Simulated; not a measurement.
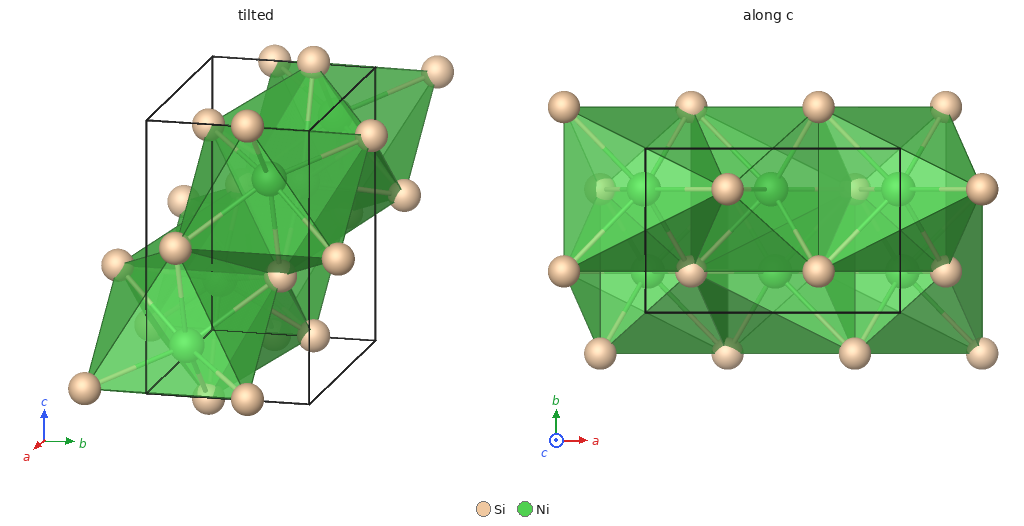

We look at a polyhedral model of the crystal slightly off an axis and along the c axis. The conventional unit cell is drawn as a box. Some neighbours outside the box are added.

SiNi, space group Pnma (No. 62), a = 5.17 Å, b = 3.34 Å, c = 5.60 Å, α = 90.00°, β = 90.00°, γ = 90.00°.

The calculation used DFT PBE, scalar-relativistic, plane waves, PAW, with 420 eV cutoff, 8×10×6 k-mesh, Gaussian smearing of 0.1 eV, no spin polarisation (a spin-restricted run, not always the ground state).

> What is the band gap, if any?

No gap: in this calculation bands cross the Fermi level.

> What pressure does the calculation give for this cell?

The computed pressure is 1.8 GPa (compressed: it would expand).

The cell started as a measured structure from the Crystallography Open Database. Earlier steps of the study may have refined or changed the cell and positions. It went into a calculation with the program.

Time and hardware: the PBE single point behind this (8 atoms in its input) took 17 s (wall time) on 2 threads of Intel Xeon Platinum 8488C (Sapphire Rapids), with a peak memory of 0.73 GiB. The host was shared, and the program was a development build.
